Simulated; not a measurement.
# Calculations on Al$_{10}$Ga$_{9}$N$_{17}$ and related structures

## 1. Relaxation

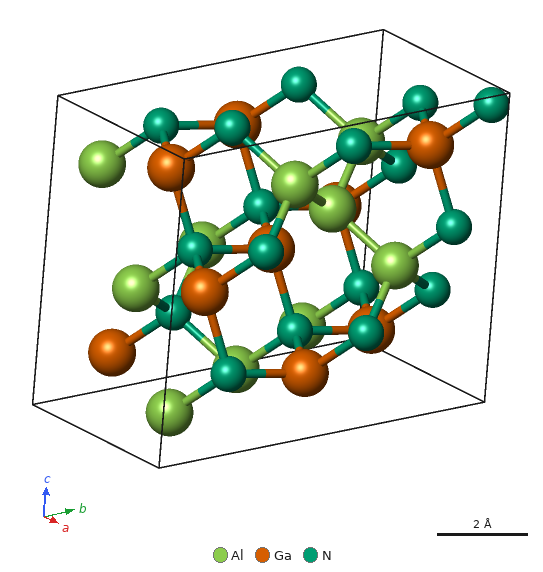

This is the input geometry for a relaxation of a defect cell of composition Al₁₀Ga₉N₁₇ (coarse preliminary run). Style: ball-and-stick. Shown: the cell of the calculation (origin shifted), slightly off an axis.

Case: Al on a N site (c), charge +0, atoms relaxed at the host's cell.

Computed with DFT PBE, scalar-relativistic, plane waves, PAW.

Settings: plane-wave cutoff 420 eV; k-point mesh 1 × 1 × 1; occupations gaussian; smearing width 0.01 eV; no spin polarisation; atoms relaxed in a fixed cell; force threshold 0.025 eV/Å; at most 45 steps.

```
CELL_PARAMETERS angstrom
4.75833 2.74722 -5.14278
0.00000 -5.49445 -5.14278
-4.75833 2.74722 -5.14278
ATOMIC_POSITIONS crystal
Al 0.00023 0.00023 0.00023
Al 0.00023 0.66690 0.33357
Al 0.33357 0.00023 0.66690
Al 0.66690 0.00023 0.33357
Al 0.33357 0.66690 0.00023
Al 0.00023 0.33357 0.66690
Al 0.33357 0.33357 0.33357
Al 0.66690 0.66690 0.66690
Al 0.66690 0.33357 0.00023
Ga 0.05647 0.38980 0.05647
Ga 0.05647 0.05647 0.38980
Ga 0.38980 0.38980 0.72313
Ga 0.72313 0.38980 0.38980
Ga 0.38980 0.05647 0.05647
Ga 0.05647 0.72313 0.72313
Ga 0.38980 0.72313 0.38980
Ga 0.72313 0.05647 0.72313
Ga 0.72313 0.72313 0.05647
Al 0.18500 0.51833 0.18500
N 0.18500 0.18500 0.51833
N 0.51833 0.51833 0.85167
N 0.85167 0.51833 0.51833
N 0.51833 0.18500 0.18500
N 0.18500 0.85167 0.85167
N 0.51833 0.85167 0.51833
N 0.85167 0.18500 0.85167
N 0.85167 0.85167 0.18500
N 0.12394 0.12394 0.12394
N 0.12394 0.79061 0.45728
N 0.45728 0.12394 0.79061
N 0.79061 0.12394 0.45728
N 0.45728 0.79061 0.12394
N 0.12394 0.45728 0.79061
N 0.45728 0.45728 0.45728
N 0.79061 0.79061 0.79061
N 0.79061 0.45728 0.12394
```

Q: Where does the relaxation end?

A: Ga10 moves most: 0.39 Å along [−1 −1 −1]. By element the largest moves are Ga 0.39 Å, Al 0.36 Å, N 0.18 Å. The lattice vectors keep their values. Near-neighbour distances that change, for instance: Al2–Al19 1.920 → 2.317 Å, Ga10–Al19 1.983 → 2.238 Å, Ga16–N25 1.983 → 2.082 Å, Al1–N28 1.909 → 1.839 Å. Among the angles between lasting bonds that change: Al19–Al5–N21 111.4° → 99.2°, N21–Al5–N32 107.5° → 116.8°, Al2–N27–Al4 111.4° → 102.3°. Over 5 accepted moves (6 points after the start) the energy falls by 6.510 eV per cell of the calculation. Largest force component: 9.8 eV/Å at the start, 0.02 eV/Å at the end. 1 step only repeated the SCF at the same geometry.

After the run, drawn alike:

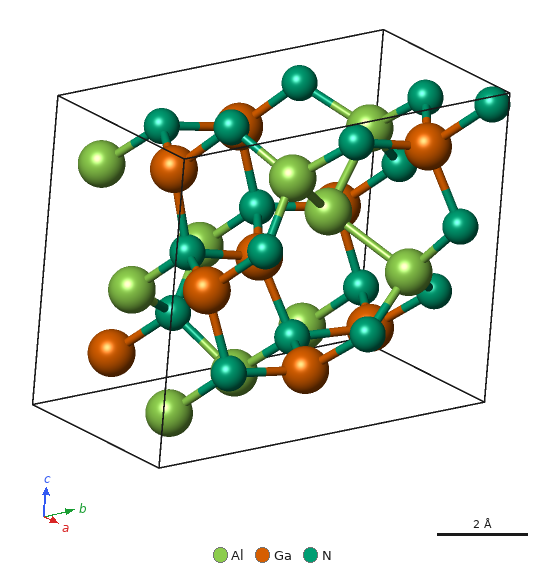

Limits of the set-up: the k-point mesh may be coarse for a cell with partly filled bands; the periodic images lie only 7.5 Å apart, so the values are limited by the cell's size.

## 2. Relaxation

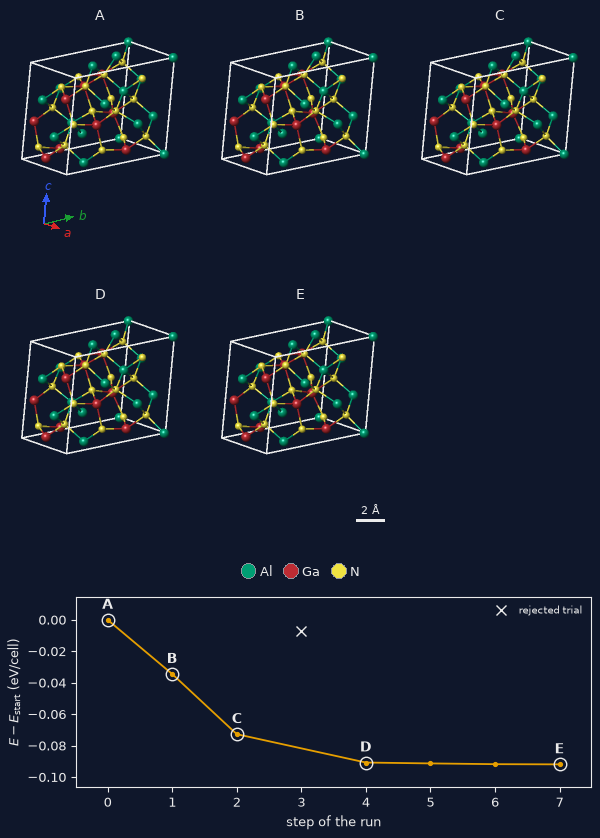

Frames of a relaxation of a defect cell of composition Al$_{10}$Ga$_{9}$N$_{17}$ (cell charge −2) (coarse preliminary run), marked on the history of the run. The picture is a ball-and-stick view of the cell of the calculation, seen slightly off an axis.

Case: Al on a N site (c), charge -2, atoms relaxed at the host's cell.

Computed with an electronic-structure code, DFT PBE, scalar-relativistic, plane waves, PAW. Settings: plane-wave cutoff 420 eV; k-point mesh 1 × 1 × 1; occupations gaussian; smearing width 0.01 eV; no spin polarisation; atoms relaxed in a fixed cell; force threshold 0.025 eV/Å; at most 45 steps.

> What happens along the run?

The largest move is that of a Ga atom, 0.13 Å along [−1 −1 −1]. Largest moves by element: Ga 0.13 Å, Al 0.08 Å, N 0.04 Å. The cell stays as it was. Near-neighbour distances that change, for instance: Ga–N 2.081 → 2.219 Å, Al–Al 2.336 → 2.258 Å, Al–N 1.881 → 1.853 Å, Al–N 1.855 → 1.882 Å. Bond angles that change, for instance: Al–N–Ga 110.5° → 104.4°, Al–Al–N 98.7° → 102.5°, N–Ga–N 102.6° → 99.2°. After 6 accepted moves (7 points after the start) the energy has fallen by 91.9 meV per cell of the calculation. The largest force component goes from 0.32 to 0.016 eV/Å. The line search rejected the trial step at point 3 of the run, counted from 0. From step 0 to 1: an Al atom moves most (0.02 Å), energy −34.4 meV per cell of the calculation. From step 1 to 2: Al atoms move most (0.04 Å), energy −38.2 meV per cell of the calculation. From step 2 to 4: a Ga atom moves most (0.06 Å), energy −18.0 meV per cell of the calculation. From step 4 to 7: a Ga atom moves most (0.02 Å), energy −1.1 meV per cell of the calculation.

| step | E − E(0), meV/atom | largest force component, eV/Å | note |
| --- | --- | --- | --- |
| 0 | 0.00 | 0.3249 |  |
| 1 | -0.96 | 0.2491 |  |
| 2 | -2.02 | 0.2161 |  |
| 3 | -0.20 | 1.0155 | rejected |
| 4 | -2.52 | 0.0566 |  |
| 5 | -2.54 | 0.0354 |  |
| 6 | -2.55 | 0.0345 |  |
| 7 | -2.55 | 0.0164 |  |

Limits of the set-up: the periodic images lie only 7.5 Å apart, so the values are limited by the cell's size; the cell is charged, on a uniform background, and energies carry no finite-size correction.

## 3. Scan

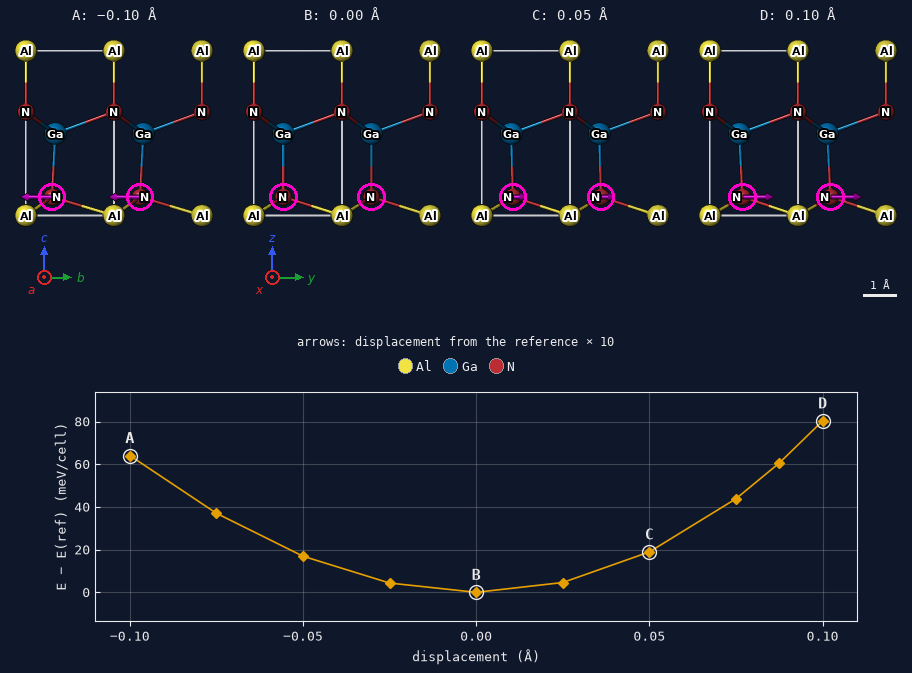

A scan of solid AlGaN2 (P3m1): an N atom (one in each cell of 4 atoms) is moved along Cartesian [0 1 0], all else fixed. The lettered frames are marked on the plot. A ball-and-stick model of the cell of the calculation, repeated 2 × 2 × 1 with one cell outlined, seen along the a axis. The ringed atoms are those of the scanned coordinate. Purple arrows: displacements from the reference.

These are results of DFT LDA, scalar-relativistic, plane waves, PAW, not measurements. Set-up: plane-wave cutoff 420 eV; k-point mesh 12 × 12 × 6; occupations gaussian; smearing width 0.05 eV; no spin polarisation. Energies (free energies at the smearing named) are counted from the cell as listed in its source, which wasn't relaxed.

### What does the scan show?

The lowest computed point lies at the displacement 0.00 Å (0.0 meV/cell). A fit over the points gives a curvature at zero of about 14 eV/Å². The well is lopsided: at ±0.1000 Å the energy is 1.3 times higher on the positive side. At the highest point the shortest interatomic distance is 1.81 Å, against 1.89 Å in the reference. The distortion takes the space group from P3m1 to Cm.

The computed points:

| displacement (Å) | E − E(ref) (meV/cell) |
| --- | --- |
| −0.1000 | 64.1 |
| −0.0750 | 37.0 |
| −0.0500 | 16.9 |
| −0.0250 | 4.3 |
| 0.0000 | 0.0 |
| 0.0250 | 4.6 |
| 0.0500 | 18.9 |
| 0.0750 | 43.9 |
| 0.0875 | 60.6 |
| 0.1000 | 80.3 |

Wall time of the runs, where recorded: LDA single point (10 runs, 4 atoms), 1.8 to 7.3 s each on 2 threads; PBE relaxation (2 runs, 36 atoms), 14 to 21 s each on 4 threads. They ran on Intel Xeon 6975P-C (Granite Rapids) or virtual AMD Turin (Zen 5). Launch command of the longest: `dft run input.yaml --threads 4 --pin off --max-ram 10240MiB --backend cpu --events-out ev --progress --plain --runs-dir out`. Each time covers all that its run computed. The machines were shared, so the times are rough. The program was a development build.
